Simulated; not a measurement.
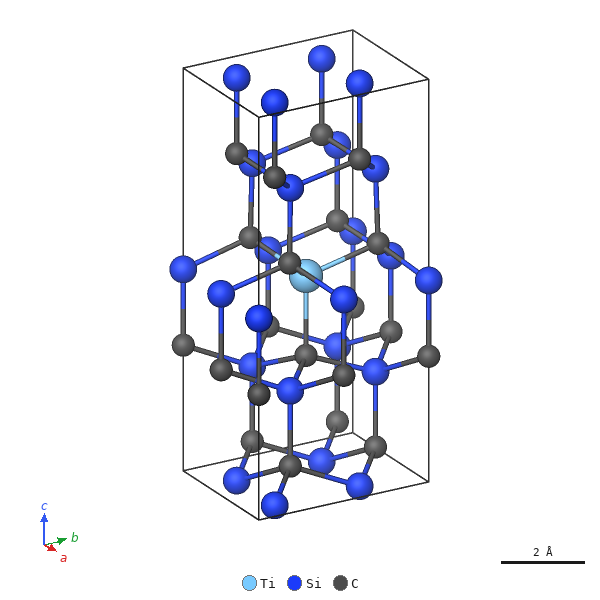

View slightly off an axis, drawn as a ball-and-stick model. The supercell is outlined; an atom on or near a face, edge or corner is repeated at each equivalent position. The host is SiC, in a cell of 32 sites, and the cell is neutral.

Question: Identify the point defect.

Answer: Titanium on a silicon site (a substitutional impurity). It is bonded to four C in a tetrahedral arrangement at about 2.0 Å.

Results below were computed with DFT LDA, scalar-relativistic, plane waves, PAW; the settings were plane waves to 420 eV, the zone sampled with 2×2×2 points, Gaussian smearing of 0.01 eV, collinear spins.

Question: Does a spin moment come with the defect?

Answer: No net moment in this solution.

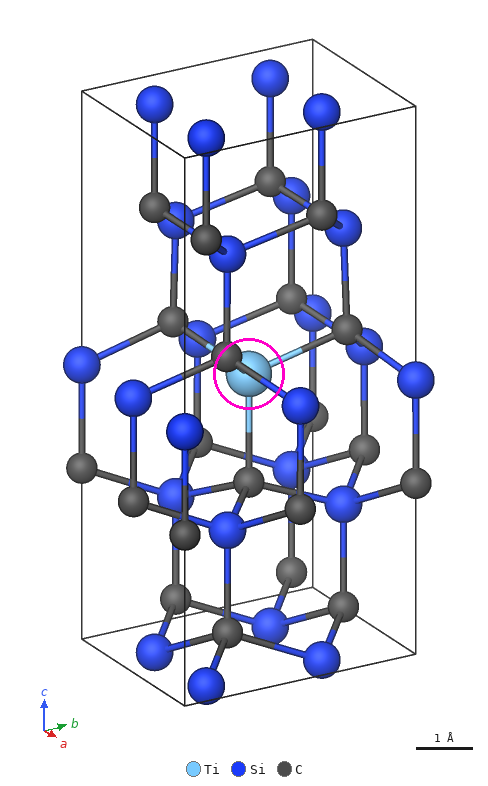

The same cell with a ring at the defect's site.

The atoms were relaxed in the host's cell with the program, DFT LDA, scalar-relativistic, plane waves, PAW.

Cost: the LDA relaxation behind this (32 atoms in its input) took 77 s of wall time on 4 threads of Intel Xeon at 2.5 GHz (Skylake/Cascade Lake), with a peak memory of 1.4 GiB. The machine was shared, so the time is rough. The program was a development build.
